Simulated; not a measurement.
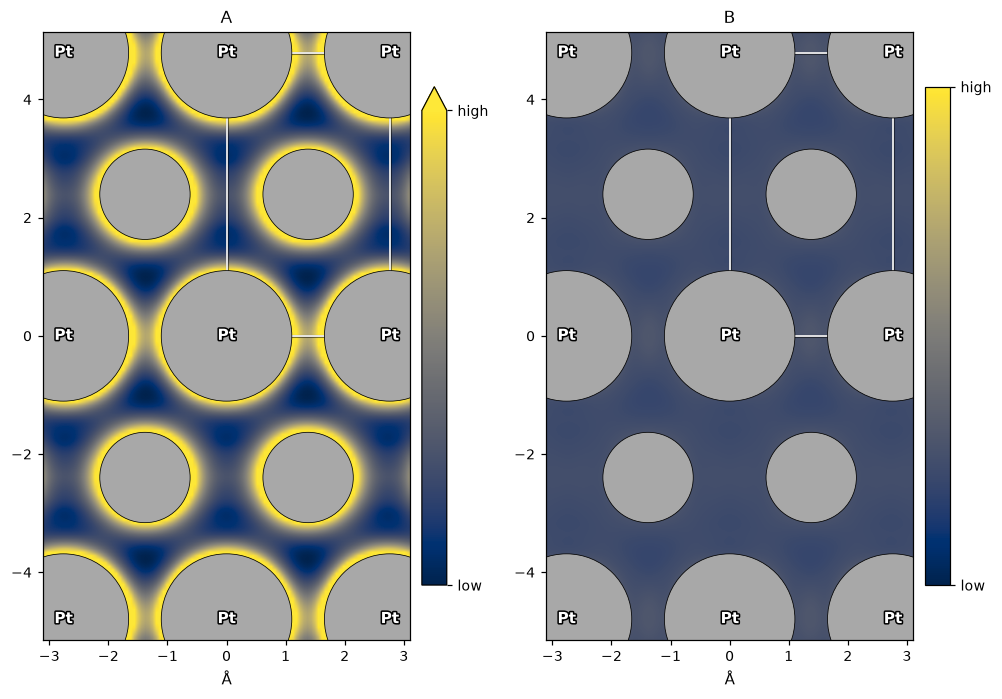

Pt: 2 fields on the (010) plane of the conventional cell, with unlabelled colour scales. Grey discs cover the atomic cores.

Space group P6₃/mmc; a cell that goes back to a database of computed crystals (as listed there, or changed since), not necessarily the ambient phase; the program warned that a starting moment wasn't kept.

The calculation used Kohn-Sham DFT of a periodic cell, PBE, spin-orbit coupling, built-in PAW.

The panels show electron localisation function and valence pseudo-density in some order. Assign them.

Answer. Panel A: valence pseudo-density. Panel B: electron localisation function. From the grid: Pt–Pt (2.76 Å): ρ is about 0.39 e/Å³ halfway; the ELF is about 0.30 at the midpoint: no shared electron pair shows on this line.

Run time: the run behind this (2 atoms in its input) took 83 s of wall time on 2 threads of Arm Neoverse V1, with a peak memory of 0.84 GiB. The host was shared, so the time is rough. The program was a development build.
